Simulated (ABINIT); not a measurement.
# BaTe: effective mass calculation (part 1 of 3)

- system: BaTe (Fm-3m, 2 atoms in the cell)
- method: Kohn-Sham DFT of a periodic cell, PBE, spin-orbit coupling, JTH PAW PBE v2.0, no spin polarisation (ABINIT 10.8.3)

The structure derives from an entry of the Crystallography Open Database. The run did not end well.

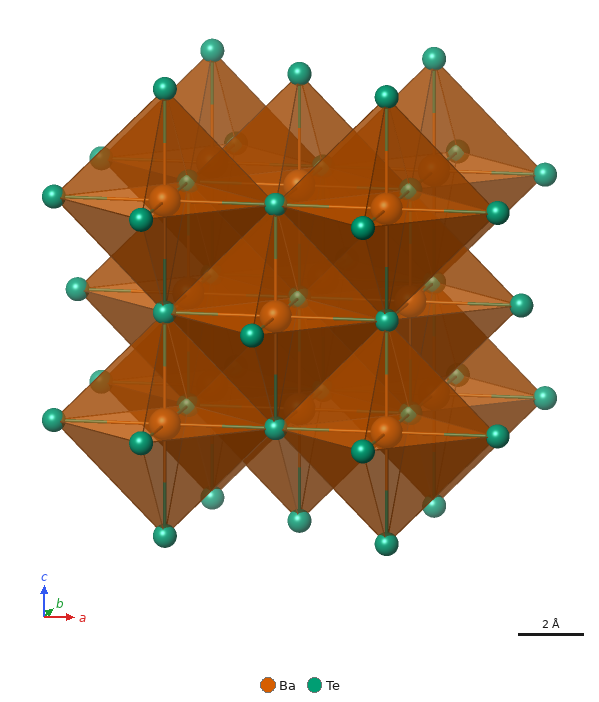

Fig. 1: The input geometry (polyhedral view of the cell 4 times as large as that of the calculation, set on its symmetry axes, seen slightly off an axis; polyhedra are completed across the faces of the cell).

## Input
```
# Datasets
ndtset 3

# Pseudopotentials
pp_dirpath "./"
pseudos "Ba.GGA_PBE-JTH.xml, Te.GGA_PBE-JTH.xml"

# Structure
acell 9.4623410789 9.4623410789 9.4623410789
rprim
     0.0000000000     0.7071067812     0.7071067812
     0.7071067812     0.0000000000     0.7071067812
     0.7071067812     0.7071067812     0.0000000000
ntypat 2
znucl 56 52
natom 2
typat 1 2
chkprim 0
chksymtnons 0
tolsym 1.0e-6
xred
            0.0            0.0            0.0
            1/2            1/2            1/2

# Plane-wave basis
ecut 15.0
pawecutdg 30.0
pawxcdev 0
ecutsm 0.5

# Exchange and correlation
ixc 11

# Bands and occupations
occopt 1

# Spin
nspinor 2
nspden 1
pawspnorb 1

# SCF cycle
nstep 80
diemac 6.0

# Output
iomode 3
prteig 0
prtebands 0

# Dataset 1: ground state
kptopt1 4
ngkpt1 5 5 5
nshiftk1 1
shiftk1 0.0 0.0 0.0
nband1 16
tolvrs1 1.0e-11
prtden1 1
prtwf1 0

# Datasets 2 and 3: the band edges
kptopt2 0
nkpt2 2
kpt2
  0.0 0.0 0.0
  0.4000000000 0.4000000000 0.0
istwfk2 2*1
nband2 22
getden2 1
kptopt3 0
nkpt3 2
kpt3
  0.0 0.0 0.0
  0.4000000000 0.4000000000 0.0
istwfk3 2*1
nband3 22
getden3 1

# Dataset 2: bands at fixed density
iscf2 -2
nbdbuf2 2
tolwfr2 1.0e-20
nstep2 200

# Dataset 3: effective masses
iscf3 -3
getwfk3 2
rfelfd3 2
rfdir3 1 1 1
nqpt3 1
qpt3 0.0 0.0 0.0
tolwfr3 1.0e-20
nbdbuf3 2
nstep3 200
efmas3 1
efmas_bands3 13 16 17 18
efmas_calc_dirs3 1
efmas_n_dirs3 5
efmas_dirs3
  1 0 0
  0 1 0
  0 0 1
  1 1 0
  1 1 1
efmas_ntheta3 60
prtwf3 0
prtden3 0
prtpot3 0
```

Hardware: 1 thread of Arm Neoverse V1, 24 GiB of memory available, shared host.

Launch command:
```bash
abinit run.abi > log 2>&1
```

## Log
```
.Version 10.8.3 of ABINIT
 DATASET    1 : space group F4 3 2 (#209); Bravais cF (face-center cubic)
================================================================================
 Values of the parameters that define the memory need for DATASET  1.
     intxc =       0    ionmov =       0      iscf =      17    lmnmax =      18
     lnmax =       6     mgfft =      36  mpssoang =       3    mqgrid =    3001
     natom =       2  nloc_mem =       2    nspden =       1   nspinor =       2
    nsppol =       1      nsym =      24    n1xccc =       1    ntypat =       2
    occopt =       1   xclevel =       2
       mpw =        1687          nfft =       46656          nkpt =          10
 PAW method is used; the additional fine FFT grid is defined by:
   mgfftf=        48    nfftf =    110592
================================================================================
================================================================================

 DATASET    2 : space group F4 3 2 (#209); Bravais cF (face-center cubic)
================================================================================
 Values of the parameters that define the memory need for DATASET  2.
     intxc =       0    ionmov =       0      iscf =      -2    lmnmax =      18
     lnmax =       6     mgfft =      36  mpssoang =       3    mqgrid =    3001
     natom =       2  nloc_mem =       2    nspden =       1   nspinor =       2
    nsppol =       1      nsym =      24    n1xccc =       1    ntypat =       2
    occopt =       1   xclevel =       2
       mpw =        1687          nfft =       46656          nkpt =           2
 PAW method is used; the additional fine FFT grid is defined by:
   mgfftf=        48    nfftf =    110592
================================================================================
================================================================================

 DATASET    3 : space group F4 3 2 (#209); Bravais cF (face-center cubic)
================================================================================
 Values of the parameters that define the memory need for DATASET  3 (RF).
     intxc =       0      iscf =      -3    lmnmax =      18     lnmax =       6
     mgfft =      36  mpssoang =       3    mqgrid =    3001     natom =       2
  nloc_mem =       2    nspden =       1   nspinor =       2    nsppol =       1
      nsym =      24    n1xccc =       1    ntypat =       2    occopt =       1
   xclevel =       2
      nfft =       46656          nkpt =           2
================================================================================
================================================================================

--------------------------------------------------------------------------------
------------- Echo of variables that govern the present computation ------------
--------------------------------------------------------------------------------
 -outvars: echo values of preprocessed input variables --------
            acell      9.4623410789E+00  9.4623410789E+00  9.4623410789E+00 Bohr
              amu      1.37327000E+02  1.27600000E+02
          chkprim           0
      chksymtnons           0
           diemac      6.00000000E+00
             ecut      1.50000000E+01 Hartree
           ecutsm      5.00000000E-01 Hartree
           getden1          0
           getden2          1
           getden3          1
           getwfk1          0
           getwfk2          0
           getwfk3          2
             iscf1         17
             iscf2         -2
             iscf3         -3
              ixc          11
           jdtset        1    2    3
           kptopt1          4
           kptopt2          0
           kptopt3          0
         kptrlatt        5    0    0      0    5    0      0    0    5
          kptrlen1     4.73117054E+01
          kptrlen2     3.00000000E+01
          kptrlen3     3.00000000E+01
            natom           2
            nband1         16
            nband2         22
            nband3         22
           nbdbuf1          0
           nbdbuf2          2
           nbdbuf3          2
           ndtset           3
            ngfft          36      36      36
          ngfftdg          48      48      48
             nkpt1         10
             nkpt2          2
             nkpt3          2
             nqpt1          0
             nqpt2          0
             nqpt3          1
          nspinor           2
            nstep1         80
            nstep2        200
            nstep3        200
             nsym          24
           ntypat           2
        optdriver1          0
        optdriver2          0
        optdriver3          1
        pawcpxocc           2
        pawecutdg      3.00000000E+01 Hartree
        pawspnorb           1
         pawxcdev           0
           prtden1          1
           prtden2          1
           prtden3          0
        prtebands           0
           prteig           0
            prtwf1          0
            prtwf2          1
            prtwf3          0
           rfelfd1          0
           rfelfd2          0
           rfelfd3          2
            rprim      0.0000000000E+00  7.0710678120E-01  7.0710678120E-01
                       7.0710678120E-01  0.0000000000E+00  7.0710678120E-01
                       7.0710678120E-01  7.0710678120E-01  0.0000000000E+00
           shiftk1     0.00000000E+00  0.00000000E+00  0.00000000E+00
           shiftk2     5.00000000E-01  5.00000000E-01  5.00000000E-01
           shiftk3     5.00000000E-01  5.00000000E-01  5.00000000E-01
          spgroup         209
           tolsym      1.00000000E-06
           tolvrs1     1.00000000E-11
           tolvrs2     0.00000000E+00
           tolvrs3     0.00000000E+00
           tolwfr1     0.00000000E+00
           tolwfr2     1.00000000E-20
           tolwfr3     1.00000000E-20
            typat      1  2
           useylm           1
           xangst      0.0000000000E+00  0.0000000000E+00  0.0000000000E+00
                       3.5406641477E+00  3.5406641477E+00  3.5406641477E+00
            xcart      0.0000000000E+00  0.0000000000E+00  0.0000000000E+00
                       6.6908855429E+00  6.6908855429E+00  6.6908855429E+00
             xred      0.0000000000E+00  0.0000000000E+00  0.0000000000E+00
                       5.0000000000E-01  5.0000000000E-01  5.0000000000E-01
            znucl       56.00000   52.00000

================================================================================

 chkinp: Checking input parameters for consistency, jdtset=   1.

 chkinp: Checking input parameters for consistency, jdtset=   2.

 chkinp: Checking input parameters for consistency, jdtset=   3.

================================================================================
== DATASET  1 ==================================================================

--- !DatasetInfo
iteration_state: {dtset: 1, }
dimensions: {natom: 2, nkpt: 10, mband: 16, nsppol: 1, nspinor: 2, nspden: 1, mpw: 1687, }
cutoff_energies: {ecut:  15.0, pawecutdg:  30.0, }
electrons: {nelect:   1.60000000E+01, charge:   0.00000000E+00, occopt:   1.00000000E+00, tsmear:   1.00000000E-02, }
meta: {optdriver: 0, ionmov: 0, optcell: 0, iscf: 17, paral_kgb: 0, }
...

 Exchange-correlation functional for the present dataset will be:
  GGA: Perdew-Burke-Ernzerhof functional - ixc=11
  J.P.Perdew, K.Burke, M.Ernzerhof, PRL 77, 3865 (1996)

 Real(R)+Recip(G) space primitive vectors, cartesian coordinates (Bohr,Bohr^-1):
 R(1)=  0.0000000  6.6908855  6.6908855  G(1)= -0.0747285  0.0747285  0.0747285
 R(2)=  6.6908855  0.0000000  6.6908855  G(2)=  0.0747285 -0.0747285  0.0747285
 R(3)=  6.6908855  6.6908855  0.0000000  G(3)=  0.0747285  0.0747285 -0.0747285
 Unit cell volume ucvol=  5.9907445E+02 bohr^3
 Angles (23,13,12)=  6.00000000E+01  6.00000000E+01  6.00000000E+01 degrees

 Coarse grid specifications (used for wave-functions):

 getcut: wavevector=  0.0000  0.0000  0.0000  ngfft=  36  36  36
         ecut(hartree)=     15.000   => boxcut(ratio)=   2.18219

 Fine grid specifications (used for densities):

 getcut: wavevector=  0.0000  0.0000  0.0000  ngfft=  48  48  48
         ecut(hartree)=     30.000   => boxcut(ratio)=   2.05739

--- Pseudopotential description ------------------------------------------------
- pspini: atom type   1  psp file is ./Ba.GGA_PBE-JTH.xml
 Pseudopotential format is: paw10
 basis_size (lnmax)=  6 (lmn_size= 18), orbitals=   0   0   1   1   2   2
 Spheres core radius: rc_sph= 2.31518568
 Shapefunction is SIN type: shapef(r)=[sin(pi*r/rshp)/(pi*r/rshp)]**2
 Radius for shape functions =  1.90897922
 Compensation charge density is not taken into account in XC energy/potential

- pspini: atom type   2  psp file is ./Te.GGA_PBE-JTH.xml
 Pseudopotential format is: paw10
 basis_size (lnmax)=  4 (lmn_size=  8), orbitals=   0   0   1   1
 Spheres core radius: rc_sph= 2.31107438
 Shapefunction is SIN type: shapef(r)=[sin(pi*r/rshp)/(pi*r/rshp)]**2
 Radius for shape functions =  2.10488624
 Compensation charge density is not taken into account in XC energy/potential

   2.74961369E+03                                ecore*ucvol(ha*bohr**3)
--------------------------------------------------------------------------------

================================================================================

--- !BeginCycle
iteration_state: {dtset: 1, }
solver: {iscf: 17, nstep: 80, nline: 4, wfoptalg: 10, }
tolerances: {tolvrs: 1.00E-11, }
...

     iter   Etot(hartree)      deltaE(h)  residm     nres2
 ETOT  1  -34.240366843004    -3.424E+01 4.295E-02 6.555E-01
 ETOT  2  -34.293901956206    -5.354E-02 1.217E-04 1.397E-01
 ETOT  3  -34.293887865358     1.409E-05 2.944E-06 2.222E-02
 ETOT  4  -34.294146555508    -2.587E-04 1.589E-07 2.165E-03
 ETOT  5  -34.294203282417    -5.673E-05 1.492E-08 1.025E-04
 ETOT  6  -34.294208224751    -4.942E-06 3.565E-09 5.278E-06
 ETOT  7  -34.294208470479    -2.457E-07 7.560E-10 3.362E-07
 ETOT  8  -34.294208478356    -7.877E-09 4.305E-11 2.123E-08
 ETOT  9  -34.294208478577    -2.213E-10 1.750E-12 8.421E-10
 ETOT 10  -34.294208478610    -3.285E-11 1.523E-13 4.123E-11
 ETOT 11  -34.294208478617    -7.432E-12 1.015E-14 1.327E-12

 At SCF step   11       nres2   =  1.33E-12 < tolvrs=  1.00E-11 =>converged.

 Cartesian components of stress tensor (hartree/bohr^3)
  sigma(1 1)= -2.06436738E-06  sigma(3 2)=  0.00000000E+00
  sigma(2 2)= -2.06436738E-06  sigma(3 1)=  0.00000000E+00
  sigma(3 3)= -2.06436738E-06  sigma(2 1)=  0.00000000E+00

--- !ResultsGS
iteration_state: {dtset: 1, }
comment   : Summary of ground state results
lattice_vectors:
- [  0.0000000,   6.6908855,   6.6908855, ]
- [  6.6908855,   0.0000000,   6.6908855, ]
- [  6.6908855,   6.6908855,   0.0000000, ]
lattice_lengths: [   9.46234,    9.46234,    9.46234, ]
lattice_angles: [ 60.000,  60.000,  60.000, ] # degrees, (23, 13, 12)
lattice_volume:   5.9907445E+02
convergence: {deltae: -7.432E-12, res2:  1.327E-12, residm:  1.015E-14, diffor: null, }
etotal    :  -3.42942085E+01
entropy   :   0.00000000E+00
fermie    :  -8.93814434E-02
cartesian_stress_tensor: # hartree/bohr^3
- [ -2.06436738E-06,   0.00000000E+00,   0.00000000E+00, ]
- [  0.00000000E+00,  -2.06436738E-06,   0.00000000E+00, ]
- [  0.00000000E+00,   0.00000000E+00,  -2.06436738E-06, ]
pressure_GPa:   6.0736E-02
xred      :
- [  0.0000E+00,   0.0000E+00,   0.0000E+00, Ba]
- [  5.0000E-01,   5.0000E-01,   5.0000E-01, Te]
cartesian_forces: # hartree/bohr
- [ -0.00000000E+00,  -0.00000000E+00,  -0.00000000E+00, ]
- [ -0.00000000E+00,  -0.00000000E+00,  -0.00000000E+00, ]
force_length_stats: {min:   0.00000000E+00, max:   0.00000000E+00, mean:   0.00000000E+00, }
...

 Integrated electronic density in atomic spheres:
 ------------------------------------------------
 Atom  Sphere_radius  Integrated_density
    1        2.31519          6.48588201
    2        2.31107          3.20083176

================================================================================

 ----iterations are completed or convergence reached----
```

Cost: the ABINIT run behind this (2 atoms in its input) lasted 71 s of wall time on one thread of Arm Neoverse V1. The machine was shared with other jobs, which can slow a run.
